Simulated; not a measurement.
Take the following structure.

```
CELL_PARAMETERS angstrom
4.56106 0.00000 0.00000
-2.28053 3.94999 0.00000
0.00000 0.00000 13.86705
ATOMIC_POSITIONS crystal
Fe 0.00000 0.00000 0.50000
Fe 0.66667 0.33333 0.33333
C 0.33333 0.66667 0.41667
C 0.00000 0.00000 0.25000
O 0.61283 0.66667 0.41667
O 0.33333 0.94617 0.41667
O 0.05383 0.38717 0.41667
O 0.72050 0.00000 0.25000
O 0.00000 0.72050 0.25000
O 0.27950 0.27950 0.25000
Fe 0.66667 0.33333 0.83333
Fe 0.33333 0.66667 0.66667
C 0.00000 0.00000 0.75000
C 0.66667 0.33333 0.58333
O 0.27950 0.00000 0.75000
O 0.00000 0.27950 0.75000
O 0.72050 0.72050 0.75000
O 0.38717 0.33333 0.58333
O 0.66667 0.05383 0.58333
O 0.94617 0.61283 0.58333
Fe 0.33333 0.66667 0.16667
Fe 0.00000 0.00000 0.00000
C 0.66667 0.33333 0.08333
C 0.33333 0.66667 0.91667
O 0.94617 0.33333 0.08333
O 0.66667 0.61283 0.08333
O 0.38717 0.05383 0.08333
O 0.05383 0.66667 0.91667
O 0.33333 0.38717 0.91667
O 0.61283 0.94617 0.91667
```

### Describe what this structure looks like.

This is FeCO₃. The atoms follow space group R-3c (No. 167); the Bravais lattice is rhombohedral (trigonal R). With Z = 6, the cell contains 6 Fe, 6 C, 18 O. Around each Fe lie six O in an octahedral arrangement at 2.02 Å. Each C has three O in a trigonal planar arrangement at 1.27 Å. O sits among two Fe and one C in a distorted trigonal planar arrangement (2.02 Å to Fe, 1.27 Å to C). The bonds build a three-dimensional framework.

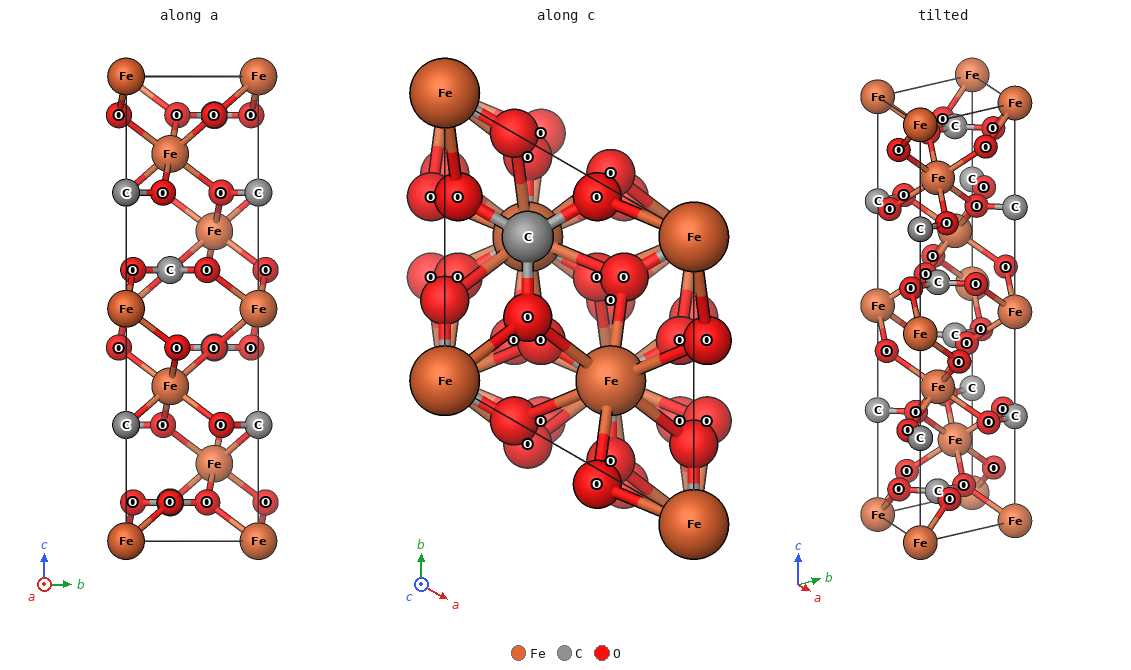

Shown here is a ball-and-stick view of the crystal, taken along the a axis, along the c axis and slightly off an axis. Thin lines show the conventional unit cell, with boundary atoms drawn in all their periodic places. Colours: iron orange, carbon grey, oxygen red.

Shown is a structure as deposited in the Crystallography Open Database, scaled to 101.5 % of the listed volume, as it stood before any relaxation. The program was used for an electronic-structure calculation on it.

Run time: the run behind this (10 atoms in its input) needed 92 s (wall time) on 2 threads (processor not recorded). The program was a development build.
